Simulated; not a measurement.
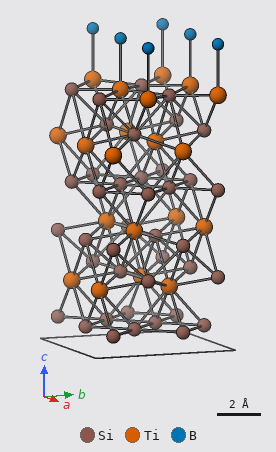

Starting structure of a slab of composition Ti4Si8B (cut from the Cmcm phase). The picture is a ball-and-stick view of the 2 × 2 repeat of the cell, outlined in the plane, without the vacuum, seen slightly off an axis.

Case: B put at a top Ti site. The slab is the (0 1 0) face of TiSi2 with B on it. 6 atoms are held fixed.

The calculation used DFT PBEsol, scalar-relativistic, plane waves, PAW.

Input file:
```yaml
crystal:
  lattice:
    - [3.5170496026, 0.0, 0.0]
    - [0.0, 3.5556151827, 0.0]
    - [0.0, 0.0, 30.3828910781]
  atoms:
    - { symbol: Si, position: [0.0, 0.25, 0.2797627118] }
    - { symbol: Si, position: [0.5, 0.75, 0.2800089121] }
    - { symbol: Ti, position: [0.5, 0.25, 0.3446952115] }
    - { symbol: Si, position: [0.0, 0.75, 0.3633653497] }
    - { symbol: Si, position: [0.0, 0.25, 0.4160734519] }
    - { symbol: Ti, position: [0.5, 0.75, 0.4347435901] }
    - { symbol: Si, position: [0.5, 0.25, 0.4998654146] }
    - { symbol: Si, position: [0.0, 0.75, 0.5003448697] }
    - { symbol: Ti, position: [0.0, 0.25, 0.5645982396] }
    - { symbol: Si, position: [0.5, 0.75, 0.5867983894] }
    - { symbol: Si, position: [0.5, 0.25, 0.6449272875] }
    - { symbol: Ti, position: [0.0, 0.75, 0.6497818461] }
    - { symbol: B, position: [0.0, 0.75, 0.730090201] }
basis:
  ecutwfc: 420
kpoints:
  mp_grid: { grid: [8, 8, 1] }
hamiltonian:
  xc: pbesol
scf:
  occupations: { method: gaussian, width: 0.1 }
output:
  forces: true
  eigenvalues: true
  write_density: true
  write_potential: true
  elf: true
  volumetric_format: npy
relax:
  adjacent_minimum: "off"
  f_tol: 0.03
  max_steps: 70
  constraints: [{ sites: [0, 1, 2, 3, 4, 5] }]
efield:
  axis: 3
  dipole_correction: true
  ramp_width: 0.04
```

Command:
```bash
dft run input.yaml --threads 1 --pin off --max-ram 2560MiB --backend cpu --events-out ev --progress --plain --runs-dir out
```

Predict the outcome.

B13 moves most: 0.36 Å along the normal (−c). Largest moves by element: B 0.36 Å, Si 0.03 Å, Ti 0.01 Å. The cell stays as it was. Near-neighbour distances that change, for instance: Ti12–B13 2.440 → 2.080 Å, Ti9–Si11 3.008 → 2.993 Å, Si10–Ti12 2.599 → 2.612 Å, Ti9–Ti12 3.140 → 3.147 Å. The energy falls by 0.362 eV per cell of the calculation in 4 geometry steps. The largest force component left free by the constraints goes from 1.6 to 0.013 eV/Å.

After the run, drawn alike:

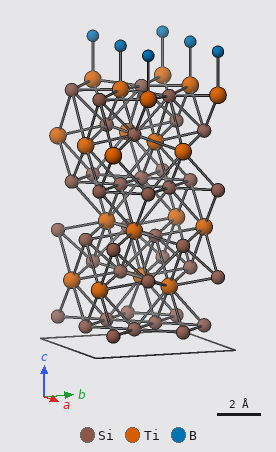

Limits of the set-up: the periodic images lie only 3.5 Å apart, so the values are limited by the cell's size.

The PBEsol relaxation behind this (13 atoms in its input) took 4.8 min on one thread of Intel Xeon Platinum 8375C (Ice Lake), with a peak memory of 0.81 GiB. The host was shared, and the program was a development build.
